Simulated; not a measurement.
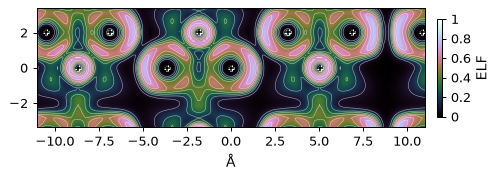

The electron localisation function on a plane through atoms (crosses mark nuclei in the plane).

The calculation used DFT PBE+D3(BJ), scalar-relativistic, plane waves, PAW.

Candidates:
A. C, a = 2.46 Å, b = 2.46 Å, c = 3.57 Å, α = 90.00°, β = 90.00°, γ = 120.00°. Space group P6/mmm; a structure from a database of computed crystals, not necessarily the ambient phase.
B. HC32 (cell with a defect), a = 7.13 Å, b = 7.43 Å, c = 7.43 Å, α = 70.11°, β = 61.32°, γ = 61.32°. Computed without spin polarisation.
C. Te2W, a = 3.50 Å, b = 3.50 Å, c = 21.36 Å, α = 90.00°, β = 90.00°, γ = 120.00°. Space group P-6m2; a structure from a database of computed crystals, not necessarily the ambient phase.

Which candidate gave the map?

Answer. Candidate C: Te2W on the (110) plane of the conventional cell, which holds Te and W. Te–W (2.72 Å): the ELF is about 0.60 at the midpoint.

Wall-clock times: PBE+D3(BJ) cell relaxation (2 runs, 2 to 9 atoms), 1.6 s to 1.7 min each; PBE+D3(BJ) relaxation (33 atoms), 6.8 min. They ran on 4 threads of various AMD EPYC and Intel Xeon processors. Each time covers all that its run computed. The hosts were shared with other jobs. The program was a development build.
